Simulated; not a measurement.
Si$_{2}$Ni

```yaml
crystal:
  lattice:
    - [5.40600, 0.00000, 0.00000]
    - [0.00000, 5.40600, 0.00000]
    - [0.00000, 0.00000, 5.40600]
  atoms:
    - { symbol: Ni, position: [0.00000, 0.00000, 0.00000] }
    - { symbol: Ni, position: [0.50000, 0.50000, 0.00000] }
    - { symbol: Ni, position: [0.50000, 0.00000, 0.50000] }
    - { symbol: Ni, position: [0.00000, 0.50000, 0.50000] }
    - { symbol: Si, position: [0.75000, 0.25000, 0.25000] }
    - { symbol: Si, position: [0.25000, 0.75000, 0.25000] }
    - { symbol: Si, position: [0.25000, 0.25000, 0.75000] }
    - { symbol: Si, position: [0.75000, 0.75000, 0.75000] }
    - { symbol: Si, position: [0.25000, 0.25000, 0.25000] }
    - { symbol: Si, position: [0.75000, 0.75000, 0.25000] }
    - { symbol: Si, position: [0.75000, 0.25000, 0.75000] }
    - { symbol: Si, position: [0.25000, 0.75000, 0.75000] }
```

Space group Fm-3m; computed pressure about 4 GPa in this cell; the program warned that a starting moment wasn't kept; spin-polarised, but the moments vanished.

The calculation used Kohn-Sham DFT of a periodic cell, PBE, built-in PAW.

Q: What can the converged valence pseudo-density and electron localisation function tell about the bonding?

A: Si–Ni (2.34 Å): ρ is about 0.48 e/Å³ halfway; the ELF peaks at about 0.75 in the valence shell of Si, 0.9 Å from its nucleus, and is about 0.50 at the midpoint.

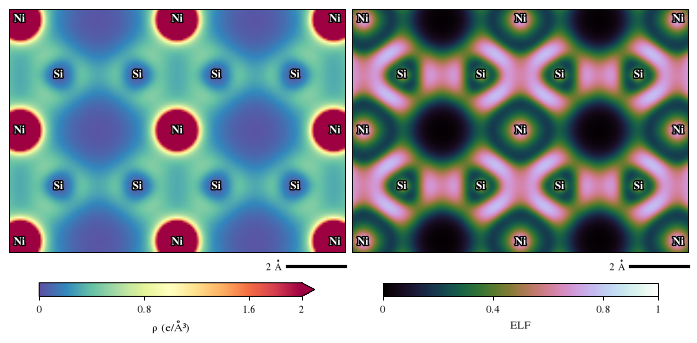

Computed valence pseudo-density and electron localisation function on the (011) plane of the conventional cell, in this order. 

In a PAW calculation such maps are meaningful between the atoms, not at the nuclei.

Time and hardware: the PBE single point behind this (3 atoms in its input) took 2.2 s of wall time on 2 threads of Intel Xeon 6975P-C (Granite Rapids), with a peak memory of 0.41 GiB. Command: `dft run input.yaml --threads 2 --pin off --max-ram 5632MiB --backend cpu --events-out ev --progress --plain --runs-dir out`. The host was shared with other jobs. The program was a development build.
